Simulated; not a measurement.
**A Fermi-surface study of LaSi (space group Cmcm, No. 63)**

```
La Si
1.0
     2.30246   -6.72579    0.00000
     2.30246    6.72579    0.00000
     0.00000    0.00000    6.64603
La Si
4 4
Direct
  0.27498 0.72502 0.25000
  0.72502 0.27498 0.75000
  0.55148 0.44852 0.25000
  0.44852 0.55148 0.75000
  0.09132 0.90868 0.93613
  0.90868 0.09132 0.06387
  0.90868 0.09132 0.43613
  0.09132 0.90868 0.56387
```

Theory: DFT PBE, scalar-relativistic, plane waves, PAW; levels and slopes on a dense k mesh at the converged density. No spin polarisation. The levels come from a k mesh of 22×22×14 points. Cell and positions as given, without relaxation. The cell comes from a database of computed structures, not from a measurement.

### 1. The sheets

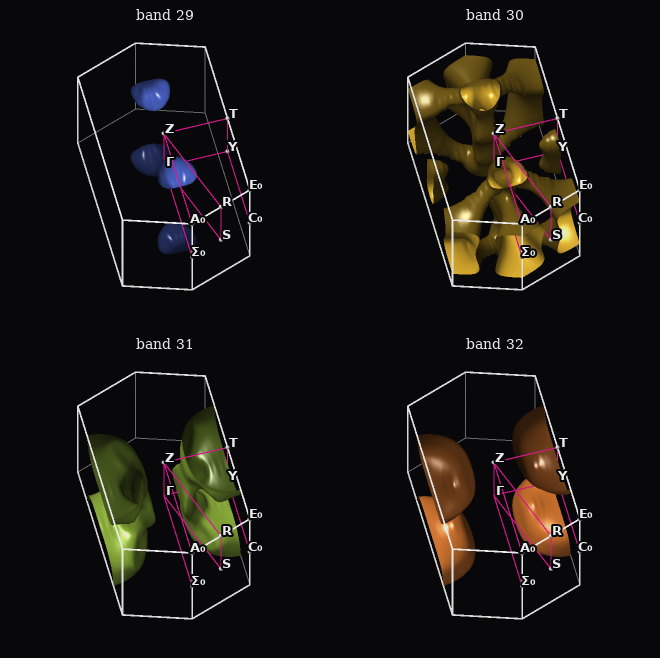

The figure shows the computed Fermi surface of this crystal. Each panel holds one band. The brighter face of a sheet looks towards empty states.

> What does each sheet look like, and where are the electron and hole pockets?

Four bands cross the Fermi level; this is a three-dimensional metal.

Band 29: two hole pockets on the Z–A₀ line (each 0.55 % of the zone).
Band 30: one hole pocket centred at Y (1.1 % of the zone) and an open sheet between a filled part that runs through the repeated zones in all directions and an empty one that does so in two.
Band 31: one open electron tube parallel to Γ–Z.
Band 32: one electron pocket centred at T (8.4 % of the zone).
A pocket cut by a face of the zone is counted once with the part on the opposite face.

> How large are the density of states and the plasma frequency?

The density of states at the Fermi level is 6.5 states/eV per primitive cell. The intraband plasma frequencies along the cartesian axes x, y and z of the cell as given are 2.4, 3.2 and 2.6 eV.

### 2. Speeds

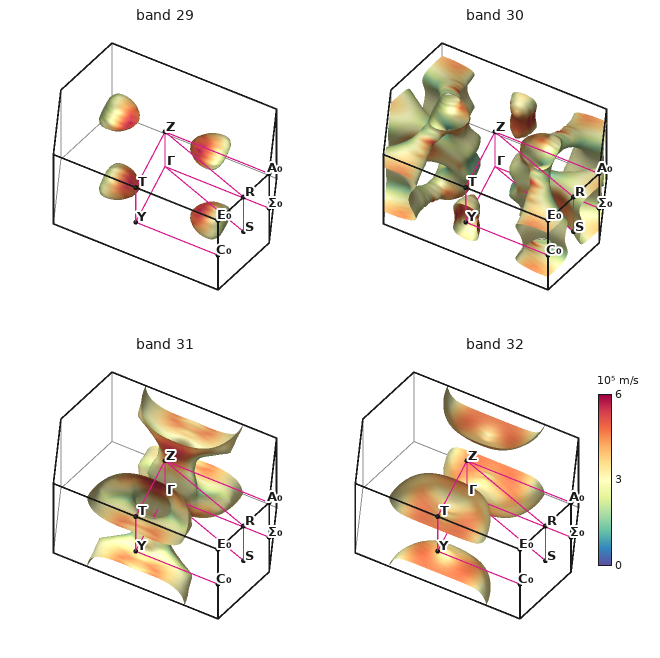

Fermi surface of this crystal, coloured by the Fermi speed.

> Give the range and mean of the Fermi speed for each band.

Band 29: 2.3 to 5.5 × 10⁵ m/s over most of the sheet, 3.5 × 10⁵ m/s on average over states. Band 30: 1.7 to 4.8 × 10⁵ m/s over most of the sheet, 2.9 × 10⁵ m/s on average over states. Band 31: 1.9 to 4.9 × 10⁵ m/s over most of the sheet, 3.1 × 10⁵ m/s on average over states. Band 32: 3.0 to 4.8 × 10⁵ m/s over most of the sheet, 3.8 × 10⁵ m/s on average over states.

> Which of these bands adds most to the density of states at the Fermi level?

Band 30, with 3.9 of 6.5 states/eV per cell.

### 3. Weight on the atoms

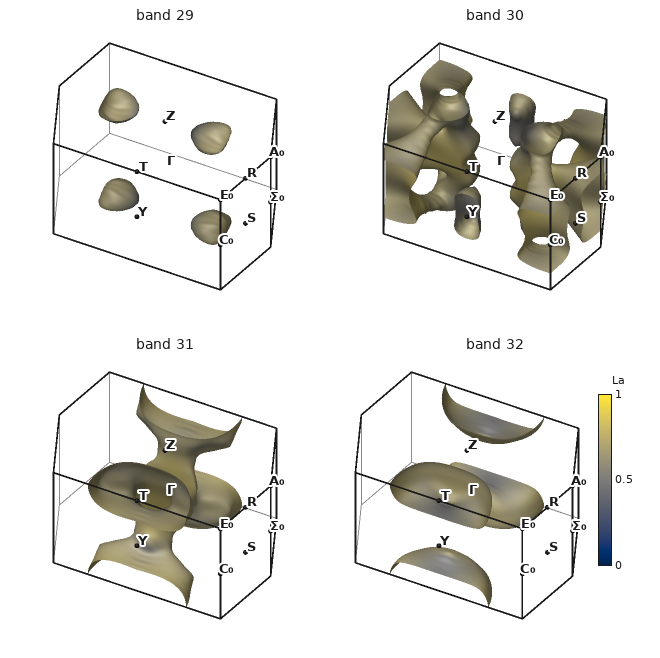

Fermi surface of this crystal, coloured by the weight of the states on La (Voronoi cells).

> On which elements do the states at the Fermi level lie?

Band 29: La (65 %) and Si (35 %). Band 30: La (68 %) and Si (32 %). Band 31: La (67 %) and Si (33 %). Band 32: La (65 %) and Si (35 %).

### 4. Cuts and bands

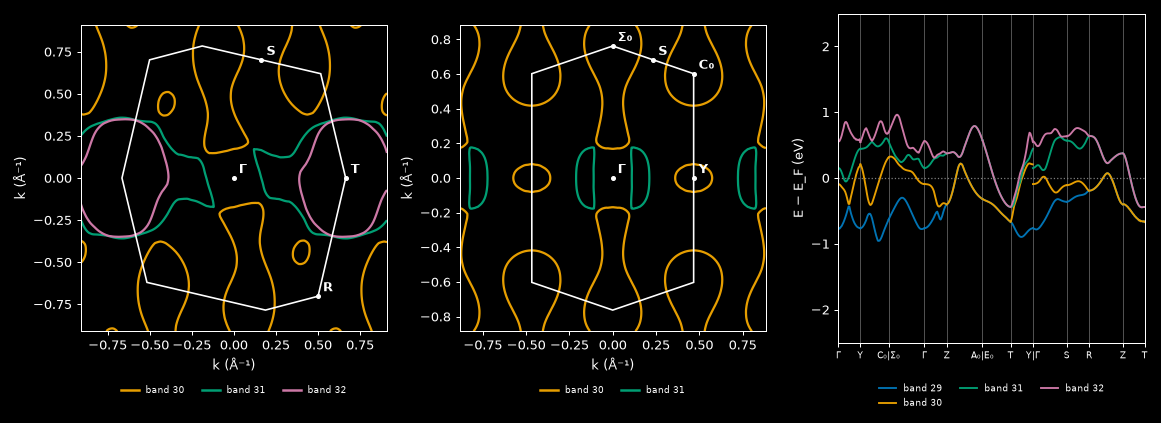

This crystal: cuts through the Fermi surface in the plane through Γ, T and S and the plane through Γ, Y and S, and the bands that cross the Fermi level.

> For each band, read its level at the labelled points (eV from the Fermi level).

```
   band      Γ      Y      T      Z      S      R
band 29  −0.76  −0.76  −0.67  −0.40  −0.36  −0.19
band 30  −0.09  +0.21  −0.67  −0.40  −0.11  −0.19
band 31  +0.15  +0.44  −0.44  +0.38  +0.57  +0.64
band 32  +0.56  +0.55  −0.44  +0.38  +0.64  +0.64
```

Negative values are filled states.

Spin-orbit coupling is left out; with La it can split, shift or remove sheets. Necks and pockets thinner than about two mesh steps aren't resolved, so separate pockets may in truth be joined.

Cost: 10 min on 2 threads of Arm Neoverse N1, with other jobs on the host, peak memory 3.4 GiB.
